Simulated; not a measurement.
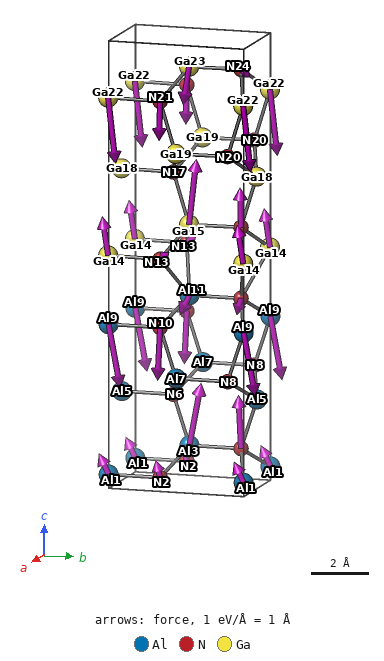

Starting geometry of an interface cell of composition AlGaN₂ with the computed forces as purple arrows. Style: ball-and-stick. Shown: the cell of the calculation, slightly off an axis.

Case: film shifted by (0.5, 0.5) in the plane.

Method: DFT PBE, scalar-relativistic, plane waves, PAW. Settings: plane-wave cutoff 420 eV; k-point mesh 9 × 6 × 2; occupations gaussian; smearing width 0.05 eV; no spin polarisation; cell relaxed at fixed a, b, gamma, alpha, beta; force threshold 0.02 eV/Å; at most 70 steps.

> What follows when this structure is relaxed?

It isn't relaxed: the largest force vector, on Ga atoms, is 2.41 eV/Å. The atoms end up moving mostly along the starting forces (cosine between the two patterns 0.90). The largest moves relative to the cell, 0.14 Å, are those of N atoms. By element the largest moves are N 0.14 Å, Ga 0.12 Å, Al 0.11 Å. The drawn cell changes as follows: a unchanged at 3.130 Å, b unchanged at 5.018 Å, c 16.154 → 16.964 Å (+5.0 %); the volume changes by +5.0 %. Among the contacts that change: Ga–N 2.298 → 2.495 Å, Al–N 2.288 → 2.421 Å, Ga–N 1.939 → 1.997 Å, Al–N 1.902 → 1.939 Å. Among the angles between lasting bonds that change: Al–N–Ga 73.6° → 81.0°, N–Al–N 71.3° → 77.4°, N–Al–N 86.3° → 80.5°. After 6 accepted moves (9 points after the start) the energy has fallen by 1.878 eV per cell of the calculation. The largest force component goes from 2.4 to 0.014 eV/Å. The pressure goes from 7.26 to −1.69 GPa. The line search rejected the trial step at point 5 of the run, counted from 0. The SCF was repeated twice at an unchanged geometry on a basis and grid sized afresh for the cell, which shifted the energy by 59.9 meV per cell of the calculation at most. The run took 4.4 min on 4 threads of Intel(R) Xeon(R) Platinum 8259CL CPU @ 2.50GHz (Skylake/Cascade Lake), with other jobs on the host, peak memory 1.5 GiB.
